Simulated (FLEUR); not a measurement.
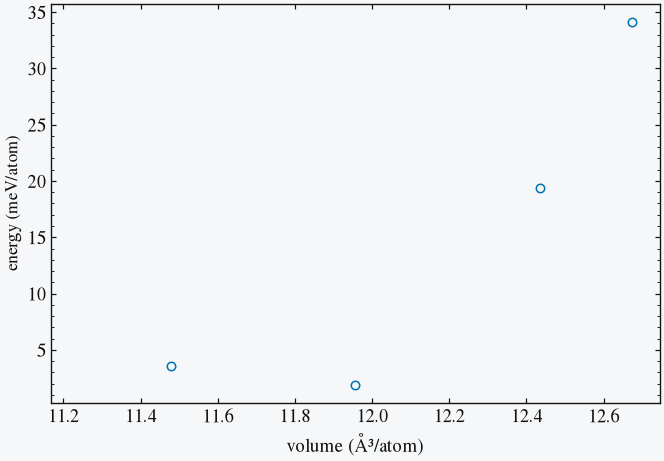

Plotted: energy against volume for AlNi, space group Pm-3m (No. 221).

Cell as given: a = 2.881 Å, b = 2.881 Å, c = 2.881 Å, α = 90.00°, β = 90.00°, γ = 90.00°; 2 atoms.

Method: all-electron LAPW DFT, collinear spins; energies at scaled volumes of the given cell, shape and fractions fixed, counted from the fit's minimum, third-order Birch-Murnaghan fit (FLEUR MaX-R8.1 (later development tree)). Level: WC, collinear spin.

- k mesh: 9×9×9
- occupations: Fermi–Dirac
- smearing width: 0.05 eV
- potentials: all electron
- program settings: basis FLAPW, kmax 4.92 1/bohr

The point at volume 11.24 Å³/atom is left out of the plot. What does the calculation give there?

| volume (Å³/atom) | energy (meV/atom) |
| --- | --- |
| 11.24 | 12.93 |
